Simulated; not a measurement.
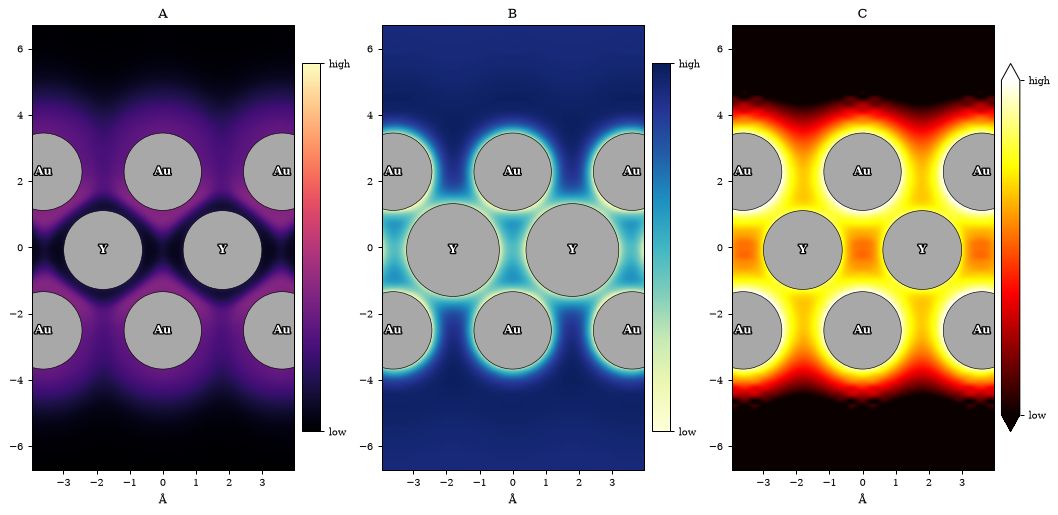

YAu (slab): 3 fields on the (010) plane of the calculation cell, a cut from vacuum to vacuum, with unlabelled colour scales. Grey discs cover the atomic cores.

Theory: DFT PBE, scalar-relativistic, plane waves, PAW.

**Match the panels to the quantities (electron localisation function, electrostatic potential energy of an electron and valence pseudo-density).**

Panel A: electron localisation function. Panel B: electrostatic potential energy of an electron (low next to the atoms, rising into the space between them). Panel C: valence pseudo-density. From the grid: Y–Au (2.97 Å): ρ is about 0.23 e/Å³ halfway; the ELF is about 0.25 at the midpoint: no localised pair shows between them. Y–Au (3.02 Å): ρ at the midpoint is about 0.22 e/Å³; the ELF is about 0.25 at the midpoint (no localised pair shows between them).

Time and hardware: the PBE relaxation behind this (6 atoms in its input) took 2.9 min of wall time on one thread (processor not recorded). The program was a development build.
